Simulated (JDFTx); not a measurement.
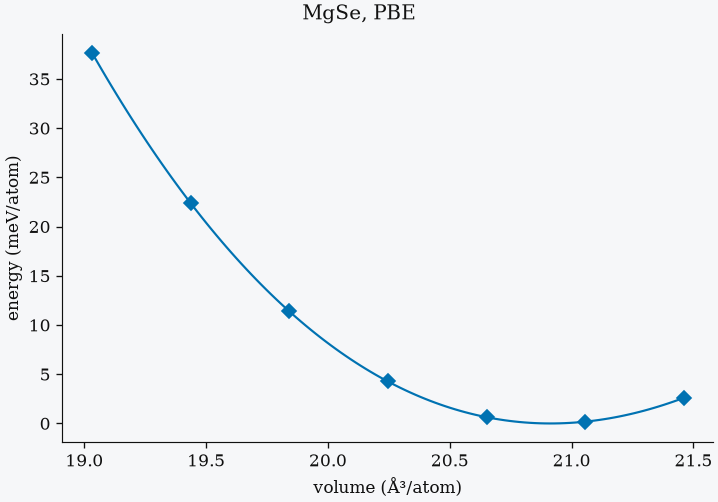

Plotted: energy against volume for MgSe, space group Fm-3m (No. 225).

The given structure:
```yaml
crystal:
  lattice:
    - [0.00000, 2.72550, 2.72550]
    - [2.72550, 0.00000, 2.72550]
    - [2.72550, 2.72550, 0.00000]
  atoms:
    - { symbol: Se, position: [0.50000, 0.50000, 0.50000] }
    - { symbol: Mg, position: [0.00000, 0.00000, 0.00000] }
```

How it was computed, with JDFTx 1.7.0 (patched build): plane-wave DFT, no spin polarisation; energies at scaled volumes of the given cell, shape and fractions fixed, counted from the fit's minimum, third-order Birch-Murnaghan fit. Level: PBE.

- k mesh: 8×8×8
- occupations: Fermi–Dirac
- smearing width: 0.05 eV
- potentials: PseudoDojo SR PBE 0.5 standard
- wave cutoff: 1170 eV
- density cutoff: 4680 eV

This calculation gives: equilibrium volume 20.91 Å³/atom and bulk modulus 60.8 GPa.

Now Mg is replaced by Ge on all its sites, which gives GeSe in the same structure. How do these quantities change?

The equilibrium volume rises from 20.91 to 22.70 Å³/atom (+8.6 %) and the bulk modulus falls from 60.8 to 57.6 GPa (−5.3 %).

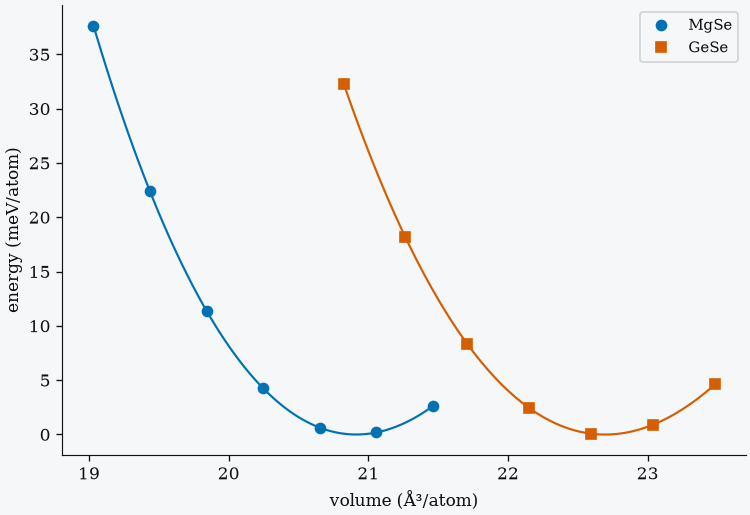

The two results together.

For both, limits of the calculation: empty levels loose; forces may be off by hundredths of eV/Å.

V0 and the bulk modulus come from third-order Birch–Murnaghan fits.
